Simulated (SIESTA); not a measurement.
# Energy of Cu$_{2}$S along an even scaling of the cell

System: Cu$_{2}$S (Fm-3m, 3 atoms in the cell).
Method: Kohn-Sham DFT of a periodic cell, PBE, PseudoDojo 0.4 standard, converted to PSML, no spin polarisation (SIESTA 5.4.2).

The 7 runs differ only in the geometry, by an even scaling of the cell at fixed fractional positions. The structure derives from a Materials Project entry.

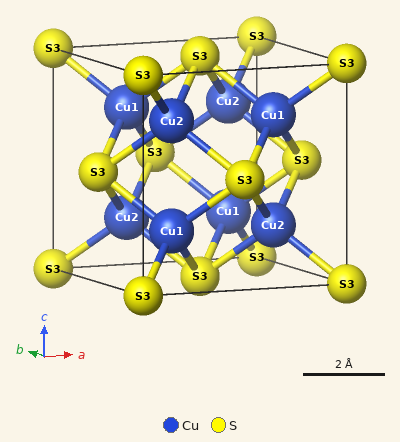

Figure 1. The structure of run 4 (ball-and-stick view of the cell 4 times as large as that of the calculation, set on its symmetry axes, seen slightly off an axis; atoms are numbered from 1 in the order of the input).

**Input of run 4**
```
SystemName                      Cu2S
SystemLabel                     Cu2S
NumberOfSpecies                 2
NumberOfAtoms                   3
%block ChemicalSpeciesLabel
  1  29 Cu
  2  16 S
%endblock ChemicalSpeciesLabel

LatticeConstant                 1.0 Ang
%block LatticeVectors
     0.0000000000     2.7764780000     2.7764780000
     2.7764780000     0.0000000000     2.7764780000
     2.7764780000     2.7764780000     0.0000000000
%endblock LatticeVectors
AtomicCoordinatesFormat         Fractional
%block AtomicCoordinatesAndAtomicSpecies
     0.2500000000     0.2500000000     0.2500000000  1  Cu
     0.7500000000     0.7500000000     0.7500000000  1  Cu
     0.0000000000     0.0000000000     0.0000000000  2  S
%endblock AtomicCoordinatesAndAtomicSpecies

%block kgrid.MonkhorstPack
    8   0   0  0.0
    0   8   0  0.0
    0   0   8  0.0
%endblock kgrid.MonkhorstPack
XC.Functional                   GGA
XC.Authors                      PBE
PAO.BasisSize                   DZP
PAO.EnergyShift                 0.002 Ry
Mesh.Cutoff                     800 Ry
OccupationFunction              FD
ElectronicTemperature           0.05 eV
MaxSCFIterations                120
SCF.MustConverge                false
SCF.Mixer.Method                Pulay
SCF.Mixer.Weight                0.25
SCF.Mixer.History               8
SCF.DM.Tolerance                5.0e-05
SCF.H.Tolerance                 1.0e-03 eV
WriteForces                     true
Charge.Mulliken                 end
```

Command:
```bash
siesta < Cu2S.fdf > Cu2S.out 2>&1
```

Run 5 differs from it as follows:
```diff
-     0.0000000000     2.7764780000     2.7764780000
-     2.7764780000     0.0000000000     2.7764780000
-     2.7764780000     2.7764780000     0.0000000000
+     0.0000000000     2.7948658074     2.7948658074
+     2.7948658074     0.0000000000     2.7948658074
+     2.7948658074     2.7948658074     0.0000000000
```

**Results, with one run withheld**

| run | volume per atom (Å³) | free energy per atom, from the lowest run given (meV) | pressure (GPa) |
| --- | --- | --- | --- |
| 1 | 13.413 | 37.46 | 10.66 |
| 2 | 13.698 | 21.10 | 7.76 |
| 3 | 13.984 | 9.89 | 5.06 |
| 4 | 14.269 | 2.93 | 2.81 |
| 5 | 14.554 | ? | ? |
| 6 | 14.840 | 0.00 | −1.06 |
| 7 | 15.125 | 3.43 | −2.72 |

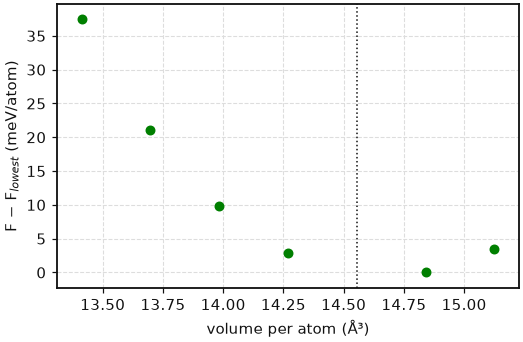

Figure 2. Free energy per atom of the runs given; the dotted line marks run 5.

Estimate the energy of run 5 from the others.

A cubic polynomial in V^(−2/3) (the Birch–Murnaghan form), fitted to the 6 runs given, misses them by at most 0.09 meV per atom. With x = V^(−2/3) − 0.17053 Å⁻², it reads F = 4.1883 + 2585 x + 3.6111e+05 x² + 1.2964e+06 x³ (meV per atom). At run 5 it gives −0.23 meV per atom, and the run itself gives −0.27. The slope of the fit gives a pressure −dF/dV of 0.75 GPa there, and the run prints 0.84 GPa. The two needn't agree exactly: the fit is approximate, and the printed stress is taken on a finite basis. The fit has its minimum at 14.669 Å³ per atom, where V d²F/dV² gives 93.8 GPa: the bulk modulus at this level, since symmetry fixes the shape and the positions.

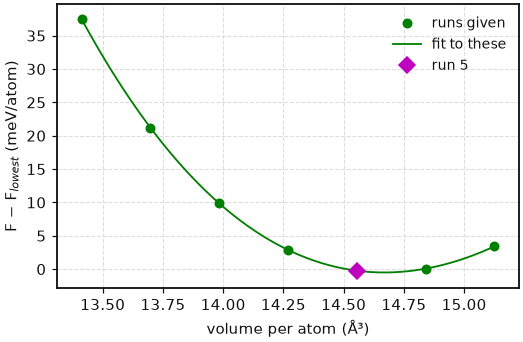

Figure 3. The fit and the withheld run.

**Some lines of the output (run 5)**
```
[...]
outcell: Cell volume (Ang**3)        :     43.6629
stepf: Fermi-Dirac step function
siesta: Etot    =    -10590.251179
siesta: FreeEng =    -10590.284523
        iscf     Eharris(eV)        E_KS(eV)     FreeEng(eV)     dDmax    Ef(eV) dHmax(eV)
siesta: E_KS(eV) =           -10618.4105
siesta: E_KS - E_eggbox =    -10618.4105
siesta: Etot    =    -10618.410497
siesta: FreeEng =    -10618.411137
siesta:         Fermi =      -2.875269
siesta: Cell volume =         43.662930 Ang**3
    Orbital volume contribution        =           2.503608 eV
```

Notes: With a small basis of atomic orbitals these values can differ much from converged plane-wave results.

Run times: 7 timed runs behind this (PBE single point; inputs of 3 atoms) needed 59 to 71 s of wall time each (median 66 s), on one thread of Intel Xeon Platinum 8223CL (Skylake/Cascade Lake). The hosts were shared with other jobs, which can slow a run.
